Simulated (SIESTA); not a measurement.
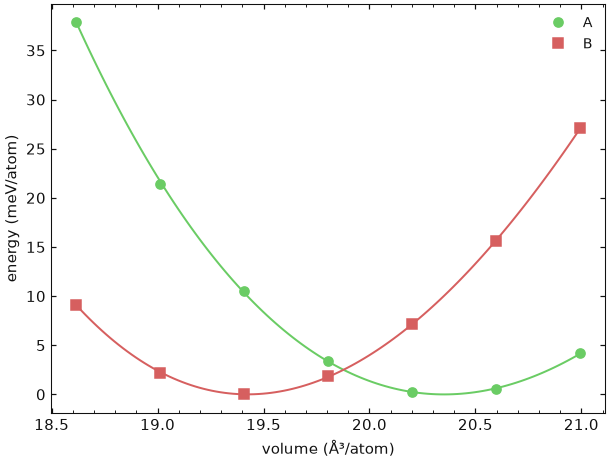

The figure compares two calculations of the energy against volume, each curve from its own zero. The first is for ZnS, space group P6_3mc (No. 186).

The cell holds 8 atoms.

Method: DFT in numerical atomic orbitals with pseudopotentials, no spin polarisation; energies at scaled volumes of the given cell, shape and fractions fixed, counted from the fit's minimum, third-order Birch-Murnaghan fit (SIESTA 5.4.2). Level: PBE.

| setting | value |
| --- | --- |
| k mesh | 8×8×3 |
| occupations | Fermi–Dirac |
| smearing width | 0.05 eV |
| potentials | PseudoDojo 0.4 standard, converted to PSML, two zetas on semicore shells |
| program settings | basis DZP, mesh cutoff 800 Ry |

In the second, the level changes from PBE to PBEsol. The second calculation uses k mesh 6×6×2.

Which of A and B is the second calculation, and what did the change do?

Answer. B. The equilibrium volume falls from 20.35 to 19.43 Å³/atom (−4.5 %) and the bulk modulus rises from 69.4 to 79.5 GPa (+15 %).

For both, limits of the calculation: mulliken charges mean little with such far-reaching orbitals; short basis over semicore shells; valence orbitals made in semicore potential; the atomic fractions, and in a volume scan the shape, are frozen while scaling, which makes layered, chain and framework solids too stiff.

V0 and the bulk modulus come from third-order Birch–Murnaghan fits.

Wall time of the runs with 8 atoms in the input: PBEsol single point (7 runs), 39 to 47 s each; PBE single point (7 runs), 74 to 83 s each; PBEsol equation of state, 5 min; PBE equation of state, 9.2 min. They ran on one thread of AMD EPYC 7R43 (Zen 3) or AMD EPYC 9R45 (Zen 5). The times give a sense of scale, and aren't a controlled comparison. The hosts were shared with other jobs, which can slow a run.
